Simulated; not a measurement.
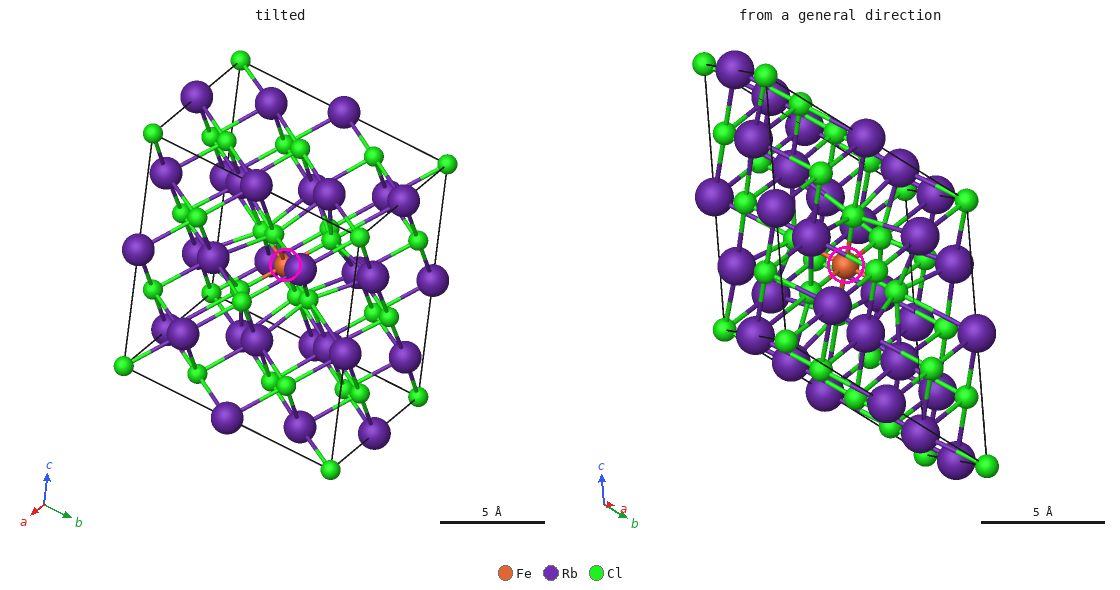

We look at a ball-and-stick model of the crystal slightly off an axis and from a general direction. The wireframe shows the supercell. The host is RbCl, in a cell of 32 sites, and the cell carries a charge of +1. A ring marks the defect's site.

### How does this supercell depart from the perfect host?

Iron on a rubidium site (a substitutional impurity). It is bonded to six Cl in an octahedral arrangement at about 2.5 Å.

Run with DFT PBEsol, scalar-relativistic, plane waves, PAW and these settings: a cutoff energy of 420 eV, a 2×2×2 mesh of k-points, Gaussian smearing of 0.01 eV, collinear spins.

### Is the defect spin-polarised?

Yes, a net moment of 4.0 μB per cell in this solution.

The atoms were relaxed in the host's cell with DFT PBEsol, scalar-relativistic, plane waves, PAW.

Timing: the PBEsol relaxation behind this (32 atoms in its input) took 80 s (wall time) on 4 threads (processor not recorded). Command: `dft run input.yaml --threads 4 --pin off --max-ram 6144MiB --backend cpu --events-out ev --progress --plain --runs-dir out`. The program was a development build.
